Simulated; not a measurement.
**Single-point calculation of Ti35ZnO18 (charge −1) (part 2 of 3)**

Ti35ZnO18 (defect cell, 54 atoms in the cell, total charge −1); DFT PBE, scalar-relativistic, plane waves, PAW, spin-polarised; cutoff 420 eV, 3×3×1 k-mesh, Gaussian smearing of 0.05 eV, collinear spins. The structure derives from an entry of the Crystallography Open Database.

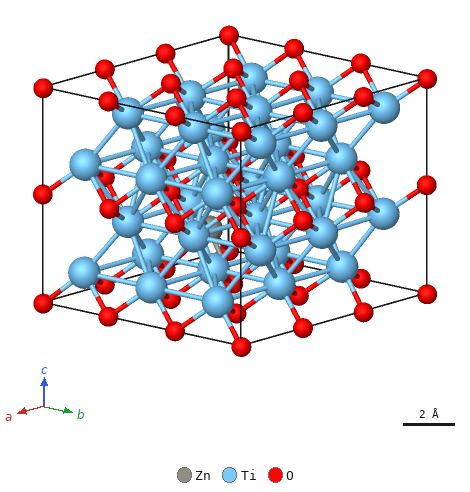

The input geometry (ball-and-stick view of the cell of the calculation, seen at an oblique angle). An atom can appear more than once, as a periodic image.

**Output, continued**
```
--- Forces (eV/Å), atoms counted from 1 ---
  atom   1  Zn     0.00053301     0.00005757     0.04913999
  atom   2  Ti    -0.00088066     0.00013040     0.05727337
  atom   3  Ti    -0.03974722    -0.02421465     0.04407430
  atom   4  Ti    -0.01801303    -0.00635506     0.01436283
  atom   5  Ti    -0.04357982    -0.02002272     0.04444778
  atom   6  Ti    -0.01327750    -0.01244375     0.01204698
  atom   7  Ti    -0.00612951     0.04547393     0.04454677
  atom   8  Ti     0.00314218     0.01969932     0.01198110
  atom   9  Ti     0.03701876    -0.02488929     0.04421924
  atom  10  Ti     0.01743771    -0.00448229     0.01364978
  atom  11  Ti    -0.00122300    -0.00016495     0.02334136
  atom  12  Ti    -0.00018264     0.00050376     0.01404298
  atom  13  Ti     0.00098998     0.04656918     0.04356986
  atom  14  Ti    -0.00584332     0.01915644     0.01531651
  atom  15  Ti    -0.00179766     0.00073574     0.00661814
  atom  16  Ti    -0.00179371     0.00054196     0.03892563
  atom  17  Ti     0.04071895    -0.01861021     0.04442331
  atom  18  Ti     0.01310794    -0.01214608     0.01310395
  atom  19  Ti    -0.00576090     0.00501814    -0.08283772
  atom  20  Ti    -0.00157699     0.00026378    -0.01093048
  atom  21  Ti    -0.00368888    -0.00293617    -0.01506632
  atom  22  Ti    -0.03019276    -0.01818866    -0.07117597
  atom  23  Ti     0.00308393    -0.00837442    -0.08375556
  atom  24  Ti    -0.00088770    -0.00229036    -0.00837361
  atom  25  Ti     0.00828400     0.00408937    -0.08504228
  atom  26  Ti     0.00397778     0.00095641    -0.00869697
  atom  27  Ti    -0.00042849     0.00525537    -0.04112859
  atom  28  Ti     0.00025788    -0.02804274    -0.04054973
  atom  29  Ti     0.00638985    -0.00310322    -0.03960552
  atom  30  Ti    -0.02389648     0.01304077    -0.03940536
  atom  31  Ti     0.00199581     0.00580535    -0.01603553
  atom  32  Ti     0.00162727     0.03441630    -0.07120944
  atom  33  Ti     0.00664061    -0.00418193    -0.01611457
  atom  34  Ti     0.03148765    -0.01897254    -0.07034063
  atom  35  Ti    -0.00416213    -0.00453140    -0.04030543
  atom  36  Ti     0.02584768     0.01316070    -0.04021837
  atom  37  O     -0.00108343    -0.00124338    -0.00118081
  atom  38  O      0.00410660     0.00064926     0.02364823
  atom  39  O      0.01676818    -0.00940571     0.02225132
  atom  40  O     -0.00236270     0.00176825     0.02800311
  atom  41  O      0.00073303     0.02010892     0.02356337
  atom  42  O     -0.00011406    -0.00254330     0.02870578
  atom  43  O      0.00250833    -0.00120530    -0.00268063
  atom  44  O     -0.00344012     0.00084187     0.02319850
  atom  45  O      0.00054287     0.00302049    -0.00329415
  atom  46  O     -0.00106760    -0.00450392     0.02322678
  atom  47  O      0.02875083     0.01635361     0.01045997
  atom  48  O      0.00927724     0.00619315    -0.00225668
  atom  49  O      0.00080732    -0.03329766     0.01159941
  atom  50  O     -0.00130581    -0.01244568    -0.00173840
  atom  51  O     -0.01773469    -0.00952688     0.02353211
  atom  52  O      0.00286667     0.00157954     0.02901126
  atom  53  O     -0.02853281     0.01626308     0.01036544
  atom  54  O     -0.01019805     0.00646998    -0.00101606
  max |Σ_I F_I| component: 3.10e-4 eV/Å
--- Band table (eV; the first three rows and the last of 10) ---
  k-point 0 ↑: bands = ["-41.0936", "-41.0496", "-41.0146", "-41.0146", "-41.0129", "-41.0079", "-41.0079", "-40.9935", "-40.9868", "-40.9763", ... 116 levels left out ..., "-17.0403", "-17.0402", "-17.0399", "-17.0363", "-17.0287", "-17.0287", "-17.0148", "-17.0148", "-17.0017", "-16.9869", "-16.9868", "-16.9596", "-16.9588", "-16.9588", "-5.3426", "-5.1992", "-5.0390", "-5.0321", "-5.0319", "-4.9978", "-4.9977", "-4.9836", "-4.9557", "-4.9556", "-4.9394", "-4.8639", "-4.8639", "-4.8558", "-4.8558",
      "-4.6046", "-4.4554", "-4.4550", "7.6180", "7.8288", "7.8624", "7.8625", "7.9055", "7.9057", "7.9083", "7.9969", "8.0137", "8.0214", "8.0215", "8.0823", "8.0823", "8.1364", "8.1496", "8.1562", "8.1562", "8.1774", "8.2628", "8.2716", "8.2933", "8.2934", "8.5283", "8.5284", "8.6456", "8.6469", "8.6470", "8.6945", "8.6992", "8.6993", "8.7293", "8.7659", "8.7660", "8.7883", "8.9022", "8.9022", "8.9271",
      "8.9272", "8.9882", "8.9882", "9.1270", "9.3671", "9.3674", "9.3944", "9.4325", "9.4326", "9.4542", "9.4619", "9.4620", "9.5227", "9.5659", "9.5664", "9.6754", "9.6759", "9.7365", "9.7881", "9.7887", "10.2474", "10.2475", "11.6551", "12.8000", "13.5017", "13.5019", "13.5421", "13.6240", "13.6241", "13.7253", "14.0616", "14.0629", "14.0632", "14.0942", "14.0944", "14.1546", "14.1547", "14.2170", "14.3051", "14.4523",
      "14.4558", "14.4560", "14.5287", "14.5290", "14.5562", "14.6012", "14.6013", "14.6504", "14.6587", "14.6588", "14.6928", "14.7667", "14.7668", "14.7784", "14.8805", "14.9474", "14.9476", "15.1795", "15.2367", "15.2833", "15.2844", "15.2845", "15.3223", "15.3223", "15.3429", "15.3430", "15.3470", "15.4001", "15.4610", "15.4610", "15.5110", "15.5110", "15.6177", "15.9536", "16.1720", "16.1721", "16.2429", "16.2986", "16.3504", "16.3507",
      "16.4305", "16.4308", "16.5429", "16.7203", "16.7205", "17.1110", "17.1248", "17.1255", "17.1255", "17.1457", "17.1459", "17.1870", "17.1878", "17.2322", "17.2335", "17.2336", "17.2439", "17.2704", "17.2711", "17.2733", "17.2915", "17.2915", "17.3136", "17.3140", "17.3144", "17.3399", "17.3587", "17.4089", "17.4090", "17.4606", "17.4608", "17.5147", "17.5648", "17.5649", "17.6891", "17.6952", "17.8542", "17.8544", "18.0409", "18.0413",
      "18.0997", "18.1130", "18.1137", "18.1573", "18.1583", "18.1586", "18.1868", "18.2041", "18.2043", "18.2169", "18.2342"]
  k-point 1 ↑: bands = ["-41.0814", "-41.0477", "-41.0395", "-41.0256", "-41.0190", "-41.0060", "-40.9910", "-40.9898", "-40.9854", "-40.9833", ... 116 levels left out ..., "-17.0524", "-17.0516", "-17.0442", "-17.0368", "-17.0347", "-17.0319", "-17.0260", "-17.0193", "-17.0178", "-17.0000", "-16.9940", "-16.9898", "-16.9645", "-16.9595", "-5.2872", "-5.1596", "-5.1517", "-5.0592", "-5.0518", "-5.0375", "-4.9640", "-4.9610", "-4.9500", "-4.9205", "-4.9188", "-4.8802", "-4.8795", "-4.8495", "-4.8432",
      "-4.6070", "-4.4572", "-4.4502", "7.5165", "7.6310", "7.7174", "7.7277", "7.7978", "7.8322", "7.8364", "7.8600", "7.8962", "7.9662", "7.9736", "8.1340", "8.1694", "8.2292", "8.2993", "8.3653", "8.3879", "8.4170", "8.4509", "8.5238", "8.5645", "8.5867", "8.6084", "8.6547", "8.6580", "8.6873", "8.7107", "8.7347", "8.7498", "8.7743", "8.7791", "8.8035", "8.8040", "8.8411", "8.8864", "8.8916", "8.9239",
      "8.9624", "8.9733", "8.9741", "9.1506", "9.1714", "9.1898", "9.2778", "9.3024", "9.3268", "9.3410", "9.3441", "9.3843", "9.4050", "9.4614", "9.5205", "9.5422", "9.5579", "9.6471", "9.6874", "9.8071", "10.0524", "10.2376", "11.8665", "12.9464", "13.3593", "13.4761", "13.6233", "13.6408", "13.7042", "13.7986", "13.8965", "13.9846", "13.9899", "14.0305", "14.0629", "14.2698", "14.3766", "14.3842", "14.4056", "14.4308",
      "14.4974", "14.5193", "14.5376", "14.5627", "14.5907", "14.5935", "14.6152", "14.6163", "14.6431", "14.7144", "14.7715", "14.7989", "14.8783", "14.9507", "14.9771", "14.9950", "15.0087", "15.0455", "15.0939", "15.1630", "15.1649", "15.2083", "15.2358", "15.2646", "15.2687", "15.2815", "15.3246", "15.3347", "15.4192", "15.4566", "15.5161", "15.5305", "15.5929", "15.7434", "15.8082", "16.0046", "16.1226", "16.1228", "16.3696", "16.4151",
      "16.4746", "16.5017", "16.6823", "16.6835", "16.7921", "16.8563", "16.8660", "16.9368", "16.9929", "17.0153", "17.0554", "17.0894", "17.1426", "17.1732", "17.1746", "17.2012", "17.2977", "17.3383", "17.3504", "17.3605", "17.3642", "17.3860", "17.4202", "17.4519", "17.4700", "17.4723", "17.4965", "17.5118", "17.5604", "17.5637", "17.6068", "17.6168", "17.6442", "17.6846", "17.6851", "17.7481", "17.7583", "17.7794", "17.8069", "17.8375",
      "17.8380", "17.8690", "17.8743", "17.9035", "17.9121", "17.9177", "17.9914", "18.0044", "18.0305", "18.1294", "18.1418"]
  k-point 2 ↑: bands = ["-41.0814", "-41.0477", "-41.0395", "-41.0256", "-41.0190", "-41.0060", "-40.9910", "-40.9898", "-40.9854", "-40.9833", ... 116 levels left out ..., "-17.0525", "-17.0516", "-17.0442", "-17.0368", "-17.0347", "-17.0319", "-17.0260", "-17.0193", "-17.0178", "-17.0000", "-16.9940", "-16.9898", "-16.9646", "-16.9595", "-5.2872", "-5.1596", "-5.1517", "-5.0592", "-5.0519", "-5.0374", "-4.9641", "-4.9609", "-4.9500", "-4.9205", "-4.9189", "-4.8802", "-4.8795", "-4.8496", "-4.8432",
      "-4.6070", "-4.4574", "-4.4501", "7.5165", "7.6310", "7.7174", "7.7278", "7.7978", "7.8322", "7.8364", "7.8600", "7.8963", "7.9661", "7.9736", "8.1340", "8.1694", "8.2292", "8.2993", "8.3653", "8.3879", "8.4171", "8.4508", "8.5238", "8.5645", "8.5867", "8.6084", "8.6547", "8.6580", "8.6873", "8.7107", "8.7347", "8.7498", "8.7743", "8.7792", "8.8035", "8.8040", "8.8411", "8.8864", "8.8916", "8.9239",
      "8.9624", "8.9733", "8.9741", "9.1507", "9.1715", "9.1898", "9.2778", "9.3024", "9.3267", "9.3410", "9.3441", "9.3843", "9.4051", "9.4613", "9.5205", "9.5421", "9.5578", "9.6471", "9.6873", "9.8072", "10.0524", "10.2376", "11.8665", "12.9463", "13.3593", "13.4761", "13.6233", "13.6407", "13.7042", "13.7986", "13.8966", "13.9846", "13.9899", "14.0304", "14.0629", "14.2698", "14.3766", "14.3841", "14.4056", "14.4309",
      "14.4974", "14.5193", "14.5376", "14.5627", "14.5907", "14.5934", "14.6152", "14.6162", "14.6432", "14.7144", "14.7714", "14.7989", "14.8783", "14.9508", "14.9771", "14.9950", "15.0087", "15.0455", "15.0939", "15.1630", "15.1648", "15.2083", "15.2357", "15.2647", "15.2686", "15.2815", "15.3246", "15.3347", "15.4191", "15.4566", "15.5161", "15.5305", "15.5928", "15.7435", "15.8082", "16.0046", "16.1227", "16.1228", "16.3697", "16.4152",
      "16.4747", "16.5018", "16.6822", "16.6835", "16.7922", "16.8563", "16.8659", "16.9368", "16.9929", "17.0153", "17.0555", "17.0894", "17.1426", "17.1732", "17.1747", "17.2012", "17.2977", "17.3382", "17.3503", "17.3605", "17.3642", "17.3860", "17.4201", "17.4520", "17.4700", "17.4722", "17.4964", "17.5118", "17.5603", "17.5637", "17.6069", "17.6167", "17.6442", "17.6847", "17.6852", "17.7481", "17.7583", "17.7796", "17.8069", "17.8375",
      "17.8380", "17.8690", "17.8743", "17.9035", "17.9121", "17.9177", "17.9914", "18.0044", "18.0305", "18.1294", "18.1417"]
  k-point 4 ↓: bands = ["-41.0814", "-41.0477", "-41.0395", "-41.0255", "-41.0190", "-41.0060", "-40.9910", "-40.9898", "-40.9855", "-40.9833", ... 116 levels left out ..., "-17.0525", "-17.0517", "-17.0442", "-17.0368", "-17.0348", "-17.0318", "-17.0260", "-17.0194", "-17.0179", "-16.9999", "-16.9939", "-16.9898", "-16.9645", "-16.9595", "-5.2872", "-5.1596", "-5.1518", "-5.0592", "-5.0517", "-5.0375", "-4.9640", "-4.9611", "-4.9500", "-4.9205", "-4.9188", "-4.8802", "-4.8795", "-4.8495", "-4.8433",
      "-4.6070", "-4.4575", "-4.4499", "7.5166", "7.6312", "7.7174", "7.7277", "7.7978", "7.8322", "7.8364", "7.8601", "7.8963", "7.9662", "7.9736", "8.1340", "8.1694", "8.2291", "8.2994", "8.3652", "8.3879", "8.4171", "8.4508", "8.5237", "8.5645", "8.5865", "8.6084", "8.6547", "8.6579", "8.6873", "8.7107", "8.7347", "8.7497", "8.7743", "8.7792", "8.8035", "8.8040", "8.8411", "8.8864", "8.8916", "8.9240",
      "8.9624", "8.9733", "8.9739", "9.1505", "9.1712", "9.1897", "9.2777", "9.3022", "9.3272", "9.3408", "9.3439", "9.3841", "9.4049", "9.4613", "9.5210", "9.5418", "9.5582", "9.6474", "9.6874", "9.8077", "10.0527", "10.2375", "11.8665", "12.9463", "13.3590", "13.4761", "13.6233", "13.6408", "13.7043", "13.7985", "13.8965", "13.9846", "13.9900", "14.0305", "14.0629", "14.2699", "14.3763", "14.3844", "14.4058", "14.4311",
      "14.4974", "14.5194", "14.5377", "14.5626", "14.5906", "14.5936", "14.6151", "14.6163", "14.6429", "14.7143", "14.7718", "14.7991", "14.8783", "14.9505", "14.9770", "14.9949", "15.0087", "15.0457", "15.0939", "15.1630", "15.1648", "15.2083", "15.2359", "15.2647", "15.2687", "15.2816", "15.3248", "15.3349", "15.4193", "15.4569", "15.5161", "15.5308", "15.5931", "15.7433", "15.8078", "16.0043", "16.1218", "16.1220", "16.3693", "16.4150",
      "16.4741", "16.5012", "16.6828", "16.6838", "16.7921", "16.8564", "16.8658", "16.9367", "16.9925", "17.0148", "17.0550", "17.0895", "17.1427", "17.1731", "17.1748", "17.2012", "17.2974", "17.3390", "17.3509", "17.3604", "17.3642", "17.3863", "17.4207", "17.4519", "17.4704", "17.4725", "17.4969", "17.5120", "17.5609", "17.5637", "17.6067", "17.6169", "17.6444", "17.6844", "17.6847", "17.7480", "17.7580", "17.7793", "17.8068", "17.8373",
      "17.8376", "17.8691", "17.8743", "17.9036", "17.9122", "17.9179", "17.9915", "18.0047", "18.0308", "18.1293", "18.1422"]
--- Löwdin populations: 54 sites ---
  site symbol       q [e]    m [muB]
     0     Zn     10.9220     0.0000
     1     Ti     11.5601     0.0000
     2     Ti     11.5748     0.0000
     3     Ti     11.5602     0.0000
     4     Ti     11.5747     0.0000
     5     Ti     11.5603    -0.0000
     6     Ti     11.5747     0.0000
     7     Ti     11.5602     0.0000
     8     Ti     11.5747     0.0000
     9     Ti     11.5602     0.0000
    10     Ti     11.5451     0.0000
    11     Ti     11.5633     0.0000
    12     Ti     11.5748     0.0000
    13     Ti     11.5602     0.0000
    14     Ti     11.5555    -0.0000
    15     Ti     11.5499    -0.0000
    16     Ti     11.5747     0.0000
    17     Ti     11.5603     0.0000
    18     Ti     11.6443     0.0000
    19     Ti     11.5148    -0.0000
    20     Ti     11.5630    -0.0000
    21     Ti     11.5523     0.0000
    22     Ti     11.6443     0.0000
    23     Ti     11.5148    -0.0000
    24     Ti     11.6442     0.0000
    25     Ti     11.5148    -0.0000
    26     Ti     11.5673    -0.0000
    27     Ti     11.5498    -0.0000
    28     Ti     11.5673    -0.0000
    29     Ti     11.5498    -0.0000
    30     Ti     11.5629    -0.0000
    31     Ti     11.5523     0.0000
    32     Ti     11.5630    -0.0000
    33     Ti     11.5523     0.0000
    34     Ti     11.5673    -0.0000
    35     Ti     11.5497    -0.0000
    36      O      6.7354     0.0000
    37      O      6.6921    -0.0000
    38      O      6.6927     0.0000
    39      O      6.6881    -0.0000
    40      O      6.6927     0.0000
    41      O      6.6881    -0.0000
    42      O      6.7355     0.0000
    43      O      6.6922    -0.0000
    44      O      6.7355     0.0000
    45      O      6.6922    -0.0000
    46      O      6.7002     0.0000
    47      O      6.6953     0.0000
    48      O      6.7002     0.0000
    49      O      6.6953     0.0000
    50      O      6.6927     0.0000
    51      O      6.6881    -0.0000
    52      O      6.7002     0.0000
    53      O      6.6953     0.0000
  spilling = 0.008703 (of n_electrons = 541.000000)
--- Bader charges: 54 sites ---
  site symbol  charge [e]  shift [e]    m [muB]
     0     Zn     -0.5638     0.0023     0.0000
     1     Ti      0.6822     0.0001     0.0000
     2     Ti      0.7330     0.0001     0.0000
     3     Ti      0.6785     0.0001     0.0000
     4     Ti      0.7331     0.0001     0.0000
     5     Ti      0.6783     0.0001     0.0000
     6     Ti      0.7331     0.0001     0.0000
     7     Ti      0.6783     0.0001     0.0000
     8     Ti      0.7331     0.0001     0.0000
     9     Ti      0.6784     0.0001     0.0000
    10     Ti      0.7161     0.0001     0.0000
    11     Ti      0.6814     0.0001     0.0000
    12     Ti      0.7331     0.0001     0.0000
    13     Ti      0.6786     0.0001     0.0000
    14     Ti      0.6728     0.0001     0.0000
    15     Ti      0.6759     0.0000     0.0000
    16     Ti      0.7333     0.0001     0.0000
    17     Ti      0.6783     0.0001     0.0000
    18     Ti      0.9136     0.0006     0.0000
    19     Ti      0.7567     0.0000     0.0000
    20     Ti      0.6531     0.0001     0.0000
    21     Ti      0.7005     0.0000     0.0000
    22     Ti      0.9139     0.0006     0.0000
    23     Ti      0.7566     0.0000     0.0000
    24     Ti      0.9141     0.0006     0.0000
    25     Ti      0.7565     0.0000     0.0000
    26     Ti      0.6883     0.0001     0.0000
    27     Ti      0.6830     0.0000     0.0000
    28     Ti      0.6883     0.0001     0.0000
    29     Ti      0.6829     0.0000     0.0000
    30     Ti      0.6533     0.0001     0.0000
    31     Ti      0.7005     0.0000     0.0000
    32     Ti      0.6531     0.0001     0.0000
    33     Ti      0.7003     0.0000     0.0000
    34     Ti      0.6881     0.0001     0.0000
    35     Ti      0.6830     0.0000     0.0000
    36      O     -1.3792     0.0001     0.0000
    37      O     -1.4309     0.0001     0.0000
    38      O     -1.4288     0.0002     0.0000
    39      O     -1.4227     0.0001     0.0000
    40      O     -1.4289     0.0002     0.0000
    41      O     -1.4228     0.0001     0.0000
    42      O     -1.3792     0.0001     0.0000
    43      O     -1.4310     0.0001     0.0000
    44      O     -1.3792     0.0001     0.0000
    45      O     -1.4310     0.0001     0.0000
    46      O     -1.4204     0.0002     0.0000
    47      O     -1.4243     0.0002     0.0000
    48      O     -1.4205     0.0002     0.0000
    49      O     -1.4243     0.0002     0.0000
    50      O     -1.4289     0.0002     0.0000
    51      O     -1.4227     0.0001     0.0000
    52      O     -1.4204     0.0002     0.0000
    53      O     -1.4244     0.0002     0.0000
  estimated error of the sums over rays = 8.3e-4 e
```

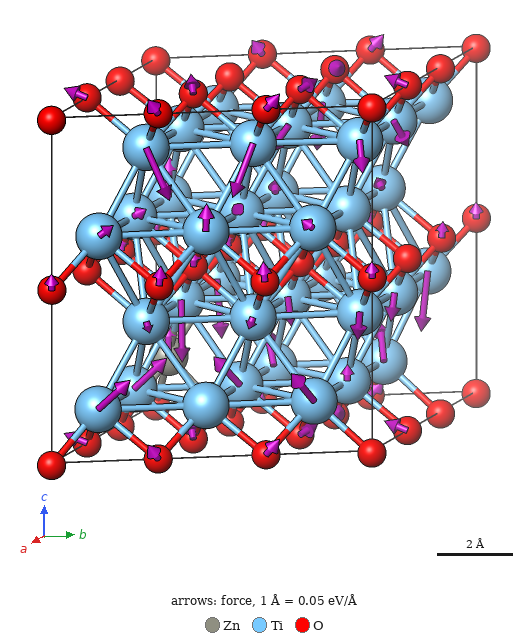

Forces on the atoms as pink arrows (ball-and-stick view of the cell of the calculation, seen slightly off an axis); the smallest are left out. The largest act on Ti23, Ti25 (0.09 eV/Å); Ti19, Ti22, Ti32, Ti34 (0.08 eV/Å); Ti3, Ti5, Ti7, Ti13 (0.07 eV/Å); Ti2, Ti9, Ti17 (0.06 eV/Å), among others. Atoms are counted from 1 in the order of the input and aren't labelled in the picture. 

Cost: a run of the calculation behind this (54 atoms in its input) took 3.6 min of wall time on 8 threads of Intel Xeon Platinum 8259CL (Skylake/Cascade Lake), with a peak memory of 7.6 GiB. Command: `dft run input.yaml --threads 8 --pin off --max-ram 16384MiB --backend cpu --events-out ev --progress --plain --runs-dir out`. The host was shared with other jobs. The program was a development build.
